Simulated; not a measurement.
## ZnO: a changed input and its effect

System: ZnO (P6₃mc, 4 atoms in the cell).
Method of run 1: DFT, PBE, dispersion d4, plane waves, PAW, no spin polarisation.

The structure derives from a Materials Project entry. Text and figures count atoms from 1; the logs count them from 0 in places.

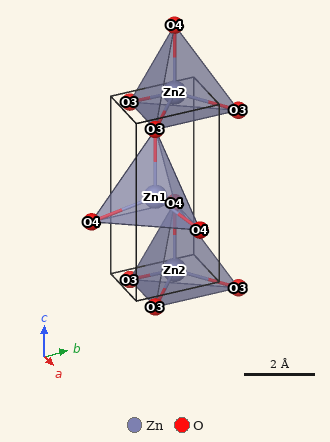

Fig. 1: The input geometry (polyhedral view of the cell of the calculation, seen slightly off an axis; polyhedra are completed across the faces of the cell; atoms are numbered from 1 in the order of the input). An atom can appear more than once, as a periodic image.

## Input file, run 1
```yaml
crystal:
  lattice:
    - [3.279387499, 0.0, 0.0]
    - [-1.6396937495, 2.840032883, 0.0]
    - [0.0, 0.0, 5.2931776347]
  atoms:
    - { symbol: Zn, position: [0.6666666667, 0.3333333333, 0.5006021952] }
    - { symbol: Zn, position: [0.3333333333, 0.6666666667, 0.0006021952] }
    - { symbol: O, position: [0.6666666667, 0.3333333333, 0.8797078048] }
    - { symbol: O, position: [0.3333333333, 0.6666666667, 0.3797078048] }
basis:
  ecutwfc: 420
kpoints:
  mp_grid: { grid: [9, 9, 6] }
hamiltonian:
  xc: pbe
  dispersion: d4
scf:
  occupations: { method: gaussian, width: 0.02 }
output:
  forces: true
  eigenvalues: true
  stress: true
```

Command:
```bash
dft run input.yaml --threads 8 --pin off --max-ram 16384MiB --backend cpu --events-out ev --progress --plain --runs-dir out
```

Hardware: 8 threads of Intel Xeon @ 2.50GHz (Skylake/Cascade Lake), 189 GiB of memory available, shared host.

## Output, shortened to warnings, some set-up lines, iterations and results (run 1)
```
Basis set: ecut = 420 eV, 989 PW (Γ), exchange–correlation on 48×48×72 points (8 copies of the dense FFT grid, shifted against one another)
Symmetry: 12 space group operations
k-points: 48 of 486 (time reversal used)
Initial density: superposition of atomic densities (neutral atoms: chi_scale 0, normalization atom), corrected by the library's trained network
[...]
SCF iter   1: F=—  HF=-7774.611172 eV  |F-HF|=—  |Δ(HF+E_count)|=         —  Δρ=6.21e-4  dr2=6.57e-5  ethr=1.77e-3  ⟨swp⟩=6.0  Hψ=4673  notcnv=0
SCF iter   2: F=—  HF=-7774.612525 eV  |F-HF|=—  |Δ(HF+E_count)|=   1.35e-3  Δρ=4.10e-4  dr2=2.75e-5  ethr=1.83e-7  ⟨swp⟩=3.0  Hψ=2899  notcnv=0
SCF iter   3: F=—  HF=-7774.612593 eV  |F-HF|=—  |Δ(HF+E_count)|=   6.80e-5  Δρ=2.39e-4  dr2=1.21e-5  ethr=7.64e-8  ⟨swp⟩=2.0  Hψ=1824  notcnv=0
SCF iter   4: F=—  HF=-7774.612636 eV  |F-HF|=—  |Δ(HF+E_count)|=   4.30e-5  Δρ=7.78e-5  dr2=1.50e-6  ethr=3.36e-8  ⟨swp⟩=2.0  Hψ=1742  notcnv=0
SCF iter   5: F=—  HF=-7774.612642 eV  |F-HF|=—  |Δ(HF+E_count)|=   6.07e-6  Δρ=1.92e-5  dr2=1.01e-7  ethr=4.16e-9  ⟨swp⟩=2.0  Hψ=1851  notcnv=0
SCF iter   6: F=-7774.612643 eV  HF=-7774.612643 eV  |F-HF|=2.99e-9  |Δ(HF+E_count)|=   5.51e-7  Δρ=1.02e-5  dr2=3.93e-8  ethr=2.78e-10  ⟨swp⟩=5.1  Hψ=4705  notcnv=0
SCF 1 converged in 6 iterations: F = -7774.612643 eV  dr2 = 3.93e-8
SCF converged after 6 iterations
Free energy (F): -7774.612643 eV
Harris-Foulkes:  -7774.612643 eV  (|F-HF|=2.99e-9)
Internal energy: -7774.612643 eV  (E = F + TS)
E sigma→0 (E₀):  -7774.612643 eV
Fermi energy:    7.082169 eV
--- Per-component energies (eV) ---
  E_band       = 50.944748
  E_kinetic    = 610.041304
  E_local      = -4055.906068  (includes V_loc(G=0)·N_el)
  E_nonlocal   = 1335.259192
  E_hartree    = 1665.233212
  E_xc         = -419.301795
  E_vxc        = -288.964343  (∫ρ·V_xc dr)
  E_paw        = -3980.686151  (= ΣΔE_a)
  E_vpaw       = -879.958524  (= ΣTr[D̂ρ^β])
  E_aug_tail   = 0.004160  (compensation charges beyond the density's cutoff)
  E_ewald      = -2928.336894
  E_disp       = -0.919602  (pairwise vdW)
  E_smearing   = -0.000000  (= −TS)
  E_closure    = 0.000000  (closes the sum)
  Σ components = -7774.612643   (vs F -7774.612643, Δ=0.00e0)
--- Forces (eV/Å), atoms counted from 1 ---
  atom   1  Zn     0.00000000     0.00000000     0.00202298
  atom   2  Zn     0.00000000    -0.00000000     0.00202298
  atom   3  O      0.00000000    -0.00000000    -0.00205398
  atom   4  O     -0.00000000     0.00000000    -0.00205398
  max |Σ_I F_I| component: 6.20e-5 eV/Å
--- Stress (GPa, compression-positive) ---
       -3.194129       0.000000       0.000000
        0.000000      -3.194129       0.000000
        0.000000       0.000000      -3.136155
  P = ⅓ Tr σ = -3.1748 GPa (-31.748 kbar)
```

The input of run 2 differs as follows (lines with − go, lines with + come):
```diff
+  xc_grid: 2
+  band_path: { path: [VBM, CBM], npoints: 2 }
-  dispersion: d4
```

Predict how the results change.

The total energies belong to different models, so their difference says nothing on which is more stable or more accurate. The pressure goes from −3.17 to 0.02 GPa. The number of SCF iterations is the same. On the same kind of shared host run 2 took about 1.9 times as long.

## Output, shortened to warnings, some set-up lines, iterations and results (run 2)
```
Basis set: ecut = 420 eV, 989 PW (Γ), exchange–correlation on 48×48×72 points (8 copies of the dense FFT grid, shifted against one another)
Symmetry: 12 space group operations
k-points: 48 of 486 (time reversal used)
Initial density: superposition of atomic densities (neutral atoms: chi_scale 0, normalization atom), corrected by the library's trained network
[...]
SCF iter   1: F=—  HF=-7773.691570 eV  |F-HF|=—  |Δ(HF+E_count)|=         —  Δρ=6.21e-4  dr2=6.57e-5  ethr=1.77e-3  ⟨swp⟩=6.0  Hψ=4673  notcnv=0
SCF iter   2: F=—  HF=-7773.692923 eV  |F-HF|=—  |Δ(HF+E_count)|=   1.35e-3  Δρ=4.10e-4  dr2=2.75e-5  ethr=1.83e-7  ⟨swp⟩=3.0  Hψ=2899  notcnv=0
SCF iter   3: F=—  HF=-7773.692991 eV  |F-HF|=—  |Δ(HF+E_count)|=   6.80e-5  Δρ=2.39e-4  dr2=1.21e-5  ethr=7.64e-8  ⟨swp⟩=2.0  Hψ=1824  notcnv=0
SCF iter   4: F=—  HF=-7773.693034 eV  |F-HF|=—  |Δ(HF+E_count)|=   4.30e-5  Δρ=7.78e-5  dr2=1.50e-6  ethr=3.36e-8  ⟨swp⟩=2.0  Hψ=1742  notcnv=0
SCF iter   5: F=—  HF=-7773.693040 eV  |F-HF|=—  |Δ(HF+E_count)|=   6.07e-6  Δρ=1.92e-5  dr2=1.01e-7  ethr=4.16e-9  ⟨swp⟩=2.0  Hψ=1851  notcnv=0
SCF iter   6: F=-7773.693041 eV  HF=-7773.693041 eV  |F-HF|=2.99e-9  |Δ(HF+E_count)|=   5.51e-7  Δρ=1.02e-5  dr2=3.93e-8  ethr=2.78e-10  ⟨swp⟩=5.1  Hψ=4705  notcnv=0
SCF 1 converged in 6 iterations: F = -7773.693041 eV  dr2 = 3.93e-8
NSCF: frozen V_eff on 28 k-points
NSCF: frozen V_eff on 28 k-points
NSCF: frozen V_eff on 2 k-points
NSCF: frozen V_eff on 3 k-points
NSCF: frozen V_eff on 3 k-points
NSCF: frozen V_eff on 3 k-points
NSCF: frozen V_eff on 3 k-points
NSCF: frozen V_eff on 3 k-points
NSCF: frozen V_eff on 3 k-points
NSCF: frozen V_eff on 3 k-points
SCF converged after 6 iterations
Free energy (F): -7773.693041 eV
Harris-Foulkes:  -7773.693041 eV  (|F-HF|=2.99e-9)
Internal energy: -7773.693041 eV  (E = F + TS)
E sigma→0 (E₀):  -7773.693041 eV
Fermi energy:    7.082169 eV
--- Per-component energies (eV) ---
  E_band       = 50.944748
  E_kinetic    = 610.041304
  E_local      = -4055.906068  (includes V_loc(G=0)·N_el)
  E_nonlocal   = 1335.259192
  E_hartree    = 1665.233212
  E_xc         = -419.301795
  E_vxc        = -288.964343  (∫ρ·V_xc dr)
  E_paw        = -3980.686151  (= ΣΔE_a)
  E_vpaw       = -879.958524  (= ΣTr[D̂ρ^β])
  E_aug_tail   = 0.004160  (compensation charges beyond the density's cutoff)
  E_ewald      = -2928.336894
  E_smearing   = -0.000000  (= −TS)
  E_closure    = 0.000000  (closes the sum)
  Σ components = -7773.693041   (vs F -7773.693041, Δ=0.00e0)
--- Forces (eV/Å), atoms counted from 1 ---
  atom   1  Zn     0.00000000     0.00000000     0.00035662
  atom   2  Zn    -0.00000000    -0.00000000     0.00035662
  atom   3  O      0.00000000    -0.00000000    -0.00038761
  atom   4  O     -0.00000000     0.00000000    -0.00038761
  max |Σ_I F_I| component: 6.20e-5 eV/Å
--- Stress (GPa, compression-positive) ---
        0.018089      -0.000000       0.000000
       -0.000000       0.018089      -0.000000
        0.000000       0.000000       0.021380
  P = ⅓ Tr σ = 0.0192 GPa (0.192 kbar)
```

## The two runs side by side

| quantity | run 1 | run 2 |
| --- | --- | --- |
| outcome | converged | converged |
| free energy per atom (eV) | −1943.6532 | −1943.4233 |
| gap on the mesh (eV) | 0.74 | 0.74 |
| pressure (GPa) | −3.17 | 0.02 |
| largest force (eV/Å) | 0.002 | 0.000 |
| SCF iterations | 6 | 6 |
| irreducible k-points | 48 | 48 |
| plane waves at Γ | 989 | 989 |
| wall time (shared host) | 2.2 s | 4.2 s |
